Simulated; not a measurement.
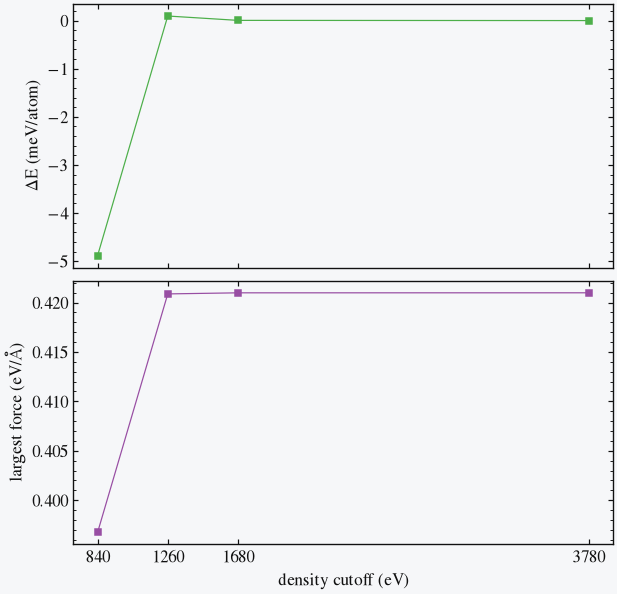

One cell, run at 4 values of the density cutoff.
- system: SiO2 (R32, 9 atoms in the cell)
- method: DFT PBE, scalar-relativistic, plane waves, PAW; cutoff 420 eV, 6×6×6 k-mesh, Gaussian smearing of 0.02 eV
ΔE is the free energy less its value at the largest setting, 3780 eV.
The atoms sit off their equilibrium sites.

### What is enough for the free energy to 1 meV/atom?

The free energy is within 1 meV/atom of the largest setting's value from 1260 eV on. It is off by −4.9 meV/atom at 840 eV.

### How does the largest force behave (tolerance 0.005 eV/Å)?

The largest force is within 0.005 eV/Å of the largest setting's value from 1260 eV on. It is 0.397 eV/Å at 840 eV and 0.421 eV/Å at 3780 eV.

Run times: 4 timed runs behind this (PBE single point) needed 5.7 to 10 s of wall time each, on 2 threads of Intel Xeon Platinum 8259CL (Skylake/Cascade Lake) or Intel Xeon Platinum 8488C (Sapphire Rapids). Shared hosts; development build.
